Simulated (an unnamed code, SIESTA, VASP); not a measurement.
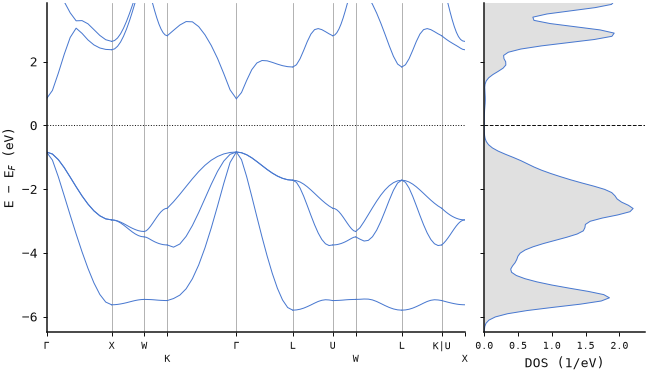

Band structure and density of states. Energies are counted from the Fermi level, put mid-gap where there is a gap. The DOS curve is built from the levels of the k mesh with Gaussians 0.55 eV wide, which also blur the band edges; ripples of that width can come from the mesh.

Q: Which system does the plot belong to?
A. bcc Rb, space group Im-3m, 1 atom in the primitive cell (cubic a = 5.605 Å); PBEsol
B. zincblende CdTe, space group F-43m, 2 atoms in the primitive cell (cubic a = 6.410 Å); HSE06
C. rocksalt SnTe, space group Fm-3m, 2 atoms in the primitive cell (cubic a = 6.302 Å); AM05

A: B. A semiconductor. The gap along this path is 1.67 eV and direct: both edges lie at Γ. Three bands meet at the valence-band top at Γ: it is triply degenerate (spin aside). The direct gaps are 5.41 eV at U, 5.41 eV at K and 1.67 eV at Γ. A face-centred cubic lattice: the path Γ–X–W–K–Γ–L–U–W–L–K|U–X runs through the special points of its Brillouin zone.

Computed with VASP 6.6.1: HSE06, VASP PAW PBE potentials, release 64 (Cd, Te), no spin polarisation, no spin-orbit coupling, 6×6×6 k mesh, 520 eV cutoff, Gaussian smearing of 0.02 eV.

The PAW data sets were made with another functional. Spin-orbit coupling is left out, which matters for Te. The cell is at 3 GPa in this functional. The cell was derived from a database entry in an earlier step, so it needn't be the measured one.

Time and hardware:

- VASP: 70 min of wall time on 1 core of an Intel Xeon 6975P-C (Granite Rapids), started by `mpirun -np 1 vasp_std > vasp.out`.

The time is that of one run on a shared host, so it is rough. VASP's time is the sum of 2 launches, one after the other.
